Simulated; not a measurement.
```yaml
crystal:
  lattice:
    - [5.07694, 0.00000, 0.00000]
    - [0.00000, 5.07694, 0.00000]
    - [0.00000, 0.00000, 5.07694]
  atoms:
    - { symbol: Ce, position: [0.00000, 0.00000, 0.00000] }
    - { symbol: Ce, position: [0.50000, 0.50000, 0.00000] }
    - { symbol: Ce, position: [0.50000, 0.00000, 0.50000] }
    - { symbol: Ce, position: [0.00000, 0.50000, 0.50000] }
    - { symbol: N, position: [0.50000, 0.00000, 0.00000] }
    - { symbol: N, position: [0.00000, 0.50000, 0.00000] }
    - { symbol: N, position: [0.00000, 0.00000, 0.50000] }
    - { symbol: N, position: [0.50000, 0.50000, 0.50000] }
```

Space group Fm-3m; computed pressure about −2 GPa in this cell; the SCF solution may not be the lowest one; no Hubbard U on the f states and no spin–orbit coupling; spin-polarised.

Computed with an electronic-structure code Kohn-Sham DFT of a periodic cell, PBE, built-in PAW.

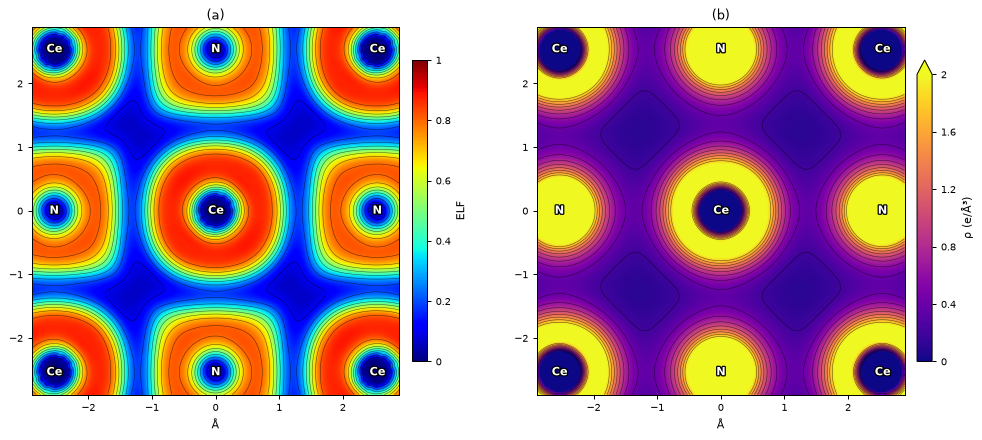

CeN. (a) ELF; (b) valence pseudo-density on the (010) plane of the conventional cell.

In a PAW calculation such maps are meaningful between the atoms, not at the nuclei.

Question: Describe what can be read from this map.

Answer: The plane passes through Ce and N nuclei.
Ce–N (2.54 Å): the density is about 0.38 e/Å³ at the midpoint; the ELF peaks at about 0.80 in the valence shell of N, 0.7 Å from its nucleus, and drops to about 0.20 between the two atoms (no localised pair shows between them).
Between the atoms the lowest density in this plane is 0.1 e/Å³.
The features right at Ce lie inside the PAW spheres, where the map follows smoothed inner orbitals and isn't to be read closely.

Time and hardware: a run of the PBE single point behind this (2 atoms in its input) took 12 s (wall time) on one thread of Intel Xeon at 2.3 GHz, with a peak memory of 0.39 GiB. Launch command: `dft run input.yaml --threads 1 --pin off --max-ram 3584MiB --backend cpu --events-out ev --progress --plain --runs-dir out`. The host was shared, and the program was a development build.
